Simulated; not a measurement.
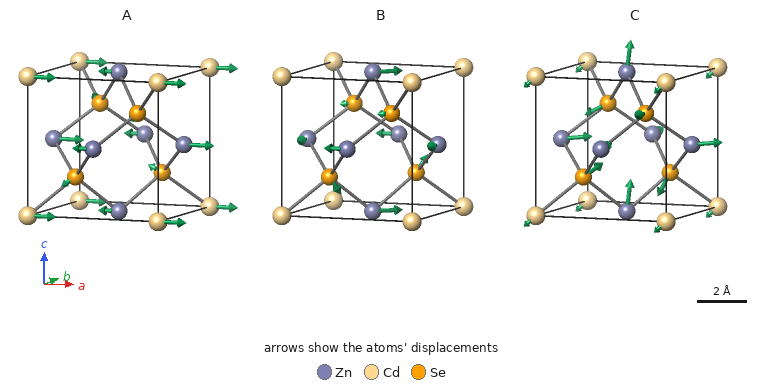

Three optical modes of solid Zn3CdSe4 at the zone centre, in no order (one member of each degenerate set). The green arrows give the relative displacements of the atoms. Style: ball-and-stick. Shown: the cell of the calculation, slightly off an axis.

Theory: DFT PBEsol, scalar-relativistic, plane waves, PAW. Settings: plane-wave cutoff 420 eV; k-point mesh 6 × 6 × 6; occupations gaussian; smearing width 0.05 eV; no spin polarisation.

Frequencies are those without the non-analytic (LO–TO) term.

Q: Order them from the lowest to the highest frequency (imaginary ones first).

A: B (67 cm⁻¹), A (180 cm⁻¹), C (210 cm⁻¹). B, T₁: The Cd atoms stay at rest; atoms of one kind move against one another, with no net shift of any sublattice; it mainly bends the Se–Zn, Cd–Se bonds; the kinetic energy is shared as Zn 63 %, Se 37 %. A, T₂: The kinetic energy is shared as Zn 45 %, Cd 35 %, Se 20 %. C, T₂: It stretches the shortest Se–Zn bonds (2.45 Å); the kinetic energy is shared as Se 57 %, Zn 40 %, Cd 3 %.

Cost: the PBEsol phonon run behind this took 3.5 min on 2 threads of Arm Neoverse V2, with a peak memory of 1.3 GiB. The command was `dft run input.yaml --threads 2 --pin off --max-ram 5120MiB --backend cpu --events-out ev --progress --plain --runs-dir out`. The host was shared, and the program was a development build.
